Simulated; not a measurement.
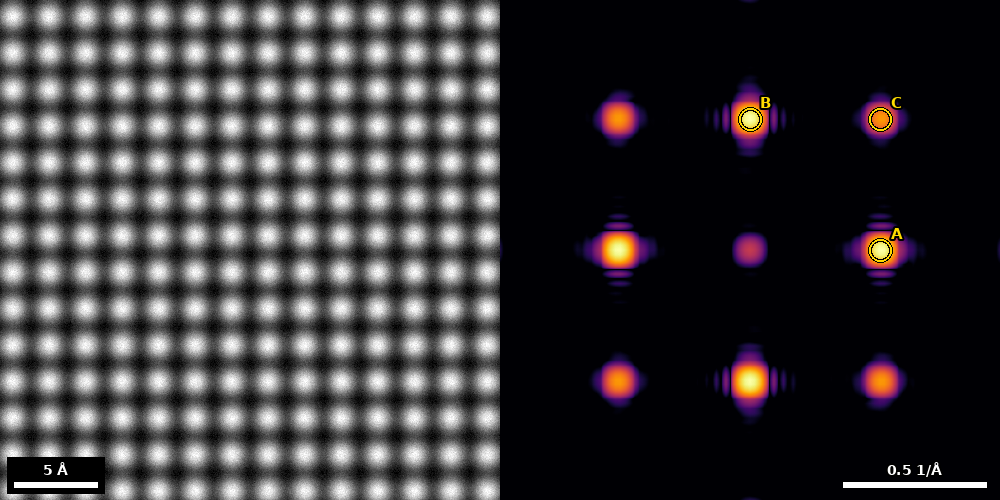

HAADF-like image of NbN (Fm-3m, No. 225) along [001]. Simulation: incoherent imaging, intensity Z^1.7 per atom, probe width 1.30 Å, thin sample. The probe carries 15 % of its weight in a tail 2.5 times as wide. The display is stretched by a gamma of 0.8; percentages refer to the linear signal. Shot noise was added. Structure used: the input geometry of an electronic-structure calculation (not necessarily at equilibrium).

The right panel is the modulus of the image's Fourier transform on a logarithmic scale.

a = 4.382 Å, b = 4.382 Å, c = 4.382 Å, α = 90.00°, β = 90.00°, γ = 90.00°

Question: Index the marked spots and give their plane spacings (the zone axis points at the viewer; indices equivalent by symmetry, or all signs reversed, are as good).

Answer: A: (0 -2 0), d = 2.19 Å; B: (200), d = 2.19 Å; C: (2 -2 0), d = 1.55 Å. A and B enclose 90°, and every spot obeys the zone law hu + kv + lw = 0 for [001].

Time and hardware: the calculation behind this (2 atoms in its input) took 0.8 s (wall time) on 2 threads (processor not recorded). The program was a development build.
